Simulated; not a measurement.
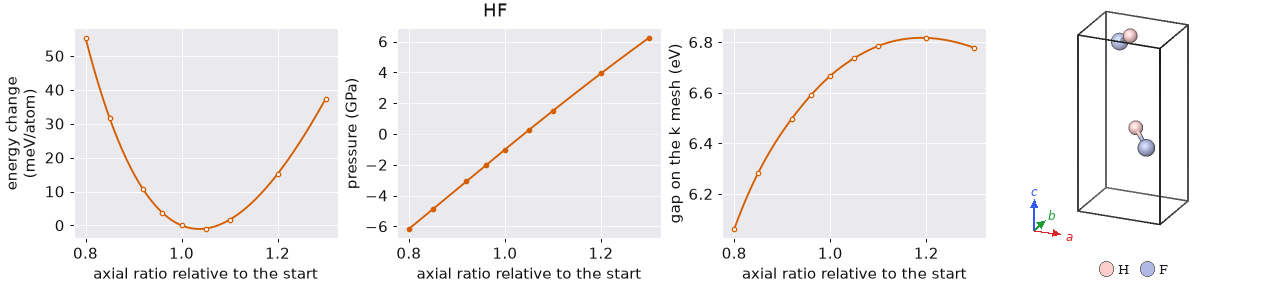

The picture above shows the energy change, pressure and gap on the k mesh against relative axial ratio for HF, space group Cmc2_1 (No. 36). The cell is drawn beside the plot.

Structure:
```xyz
4
Lattice="1.6688 -2.2320 0.0000 1.6688 2.2320 0.0000 0.0000 0.0000 5.1810" Properties=species:S:1:pos:R:3 pbc="T T T"
H     1.6688   -0.2332    2.3613
H     1.6688    0.2332    4.9518
F     1.6688   -1.1022    1.9803
F     1.6688    1.1022    4.5708
```

Computed with an electronic-structure code: deformation of a crystal at fixed volume, lengths along the axis scaled against those across it, fractional coordinates fixed, by plane-wave density functional theory with PAW datasets, free energies less that of the undisturbed cell, pressure positive in compression; scalar-relativistic. Level: PBEsol, no spin polarisation.

wave cutoff 420 eV; k mesh 10×10×6; occupations Gaussian; smearing width 0.05 eV; k shift (0, 0, 0) (mesh steps); start as given; path axial; axis direction (0, 0, 1) (Cartesian unit vector).

Where is the energy change lowest, and are there other minima?

The lowest computed point is at relative axial ratio 1.05 (−0.92 meV/atom), and no other minimum shows.

How does the pressure vary with relative axial ratio?

It rises from −6.2 GPa at relative axial ratio 0.80 to 6.2 GPa at 1.30, and changes sign near 1.04.

Does the gap close anywhere in the range?

It stays open and runs from 6.062 eV at relative axial ratio 0.80 to 6.778 eV at 1.30, with its largest value, 6.817 eV, at 1.20.

Limits of the calculation: reference crystal is not relaxed; the atomic fractions, and in a volume scan the shape, are frozen while scaling, which makes layered, chain and framework solids too stiff.

Cost: 9 of the runs behind this (PBEsol single point; inputs of 4 atoms) needed 3.6 to 4.3 s of wall time each (median 3.8 s), on one thread (processor not recorded). The program was a development build.
